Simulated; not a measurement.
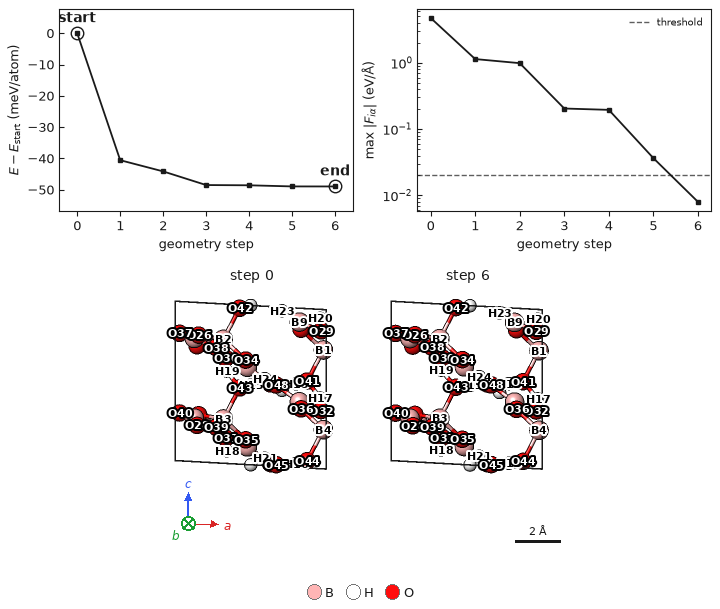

First and last geometry of a relaxation of crystalline BHO₂ (set up in P2_1/c), with the history of the run. Style: ball-and-stick. Shown: the cell of the calculation (origin shifted), along the b axis.

Computed with an electronic-structure code, DFT, PBE, plane-wave PAW, default files, scalar-relativistic.

The input:
```yaml
crystal:
  lattice:
    - [6.773, 0.0, 0.0]
    - [0.0, 8.842, 0.0]
    - [-0.3990818167, 0.0, 7.1158177818]
  atoms:
    - { symbol: B, position: [0.83071, 0.04313, 0.23416] }
    - { symbol: B, position: [0.16929, 0.54313, 0.26584] }
    - { symbol: B, position: [0.16929, 0.95687, 0.76584] }
    - { symbol: B, position: [0.83071, 0.45687, 0.73416] }
    - { symbol: B, position: [0.97679, 0.78909, 0.26124] }
    - { symbol: B, position: [0.02321, 0.28909, 0.23876] }
    - { symbol: B, position: [0.02321, 0.21091, 0.73876] }
    - { symbol: B, position: [0.97679, 0.71091, 0.76124] }
    - { symbol: B, position: [0.67183, 0.83759, 0.40077] }
    - { symbol: B, position: [0.32817, 0.33759, 0.09923] }
    - { symbol: B, position: [0.32817, 0.16241, 0.59923] }
    - { symbol: B, position: [0.67183, 0.66241, 0.90077] }
    - { symbol: H, position: [0.65, 0.13, 0.012] }
    - { symbol: H, position: [0.35, 0.63, 0.488] }
    - { symbol: H, position: [0.35, 0.87, 0.988] }
    - { symbol: H, position: [0.65, 0.37, 0.512] }
    - { symbol: H, position: [0.809, 0.048, 0.932] }
    - { symbol: H, position: [0.191, 0.548, 0.568] }
    - { symbol: H, position: [0.191, 0.952, 0.068] }
    - { symbol: H, position: [0.809, 0.452, 0.432] }
    - { symbol: H, position: [0.443, 0.864, 0.534] }
    - { symbol: H, position: [0.557, 0.364, 0.966] }
    - { symbol: H, position: [0.557, 0.136, 0.466] }
    - { symbol: H, position: [0.443, 0.636, 0.034] }
    - { symbol: O, position: [0.99463, 0.93925, 0.21653] }
    - { symbol: O, position: [0.00537, 0.43925, 0.28347] }
    - { symbol: O, position: [0.00537, 0.06075, 0.78347] }
    - { symbol: O, position: [0.99463, 0.56075, 0.71653] }
    - { symbol: O, position: [0.81577, 0.73809, 0.35331] }
    - { symbol: O, position: [0.18423, 0.23809, 0.14669] }
    - { symbol: O, position: [0.18423, 0.26191, 0.64669] }
    - { symbol: O, position: [0.81577, 0.76191, 0.85331] }
    - { symbol: O, position: [0.68317, 0.98687, 0.35674] }
    - { symbol: O, position: [0.31683, 0.48687, 0.14326] }
    - { symbol: O, position: [0.31683, 0.01313, 0.64326] }
    - { symbol: O, position: [0.68317, 0.51313, 0.85674] }
    - { symbol: O, position: [0.87931, 0.19372, 0.2881] }
    - { symbol: O, position: [0.12069, 0.69372, 0.2119] }
    - { symbol: O, position: [0.12069, 0.80628, 0.7119] }
    - { symbol: O, position: [0.87931, 0.30628, 0.7881] }
    - { symbol: O, position: [0.72342, 0.04735, 0.03355] }
    - { symbol: O, position: [0.27658, 0.54735, 0.46645] }
    - { symbol: O, position: [0.27658, 0.95265, 0.96645] }
    - { symbol: O, position: [0.72342, 0.45265, 0.53355] }
    - { symbol: O, position: [0.51815, 0.78405, 0.49777] }
    - { symbol: O, position: [0.48185, 0.28405, 0.00223] }
    - { symbol: O, position: [0.48185, 0.21595, 0.50223] }
    - { symbol: O, position: [0.51815, 0.71595, 0.99777] }
kpoints:
  mp_grid: { grid: [4, 3, 3] }
scf:
  occupations: { method: fermi_dirac, width: 0.02 }
hamiltonian:
  xc: pbe
  pseudopotentials: { kind: paw }
output:
  forces: true
  stress: true
  populations: true
  efg:
    quadrupole_moments_barn: { B: 0.04059, H: 0.00285783, O: -0.02558 }
    contact_densities: true
relax:
  f_tol: 0.02
  max_steps: 60
```

Launched with:
```bash
dft run input.yaml --threads 1 --pin off --max-ram 3072MiB --backend cpu --events-out ev --progress --plain --runs-dir out
```

Q: Did the run converge, and what did it change?

A: It converged. The largest moves, 0.16 Å, are those of H13, H14, H15 and H16. H15 goes along [3 −1 0]. By element the largest moves are H 0.16 Å, O 0.04 Å, B 0.04 Å. The cell doesn't change. Among the contacts that change: H13–O41 0.892 → 1.013 Å, H21–O45 0.917 → 1.003 Å, H17–O41 0.952 → 1.010 Å, B1–O37 1.419 → 1.432 Å. Among the angles between lasting bonds that change: H14–O42–H18 102.8° → 110.8°, B2–O42–H18 115.0° → 112.0°, B10–O46–H22 109.0° → 111.4°. The space group stays P2_1/c (No. 14). Over 6 geometry steps the energy falls by 48.9 meV per atom. The largest force component goes from 4.8 to 0.008 eV/Å. Cost: 6.5 min on 1 thread of AMD EPYC 7R43 64-Core Processor (Zen 3), on a shared host, peak memory 1.3 GiB.
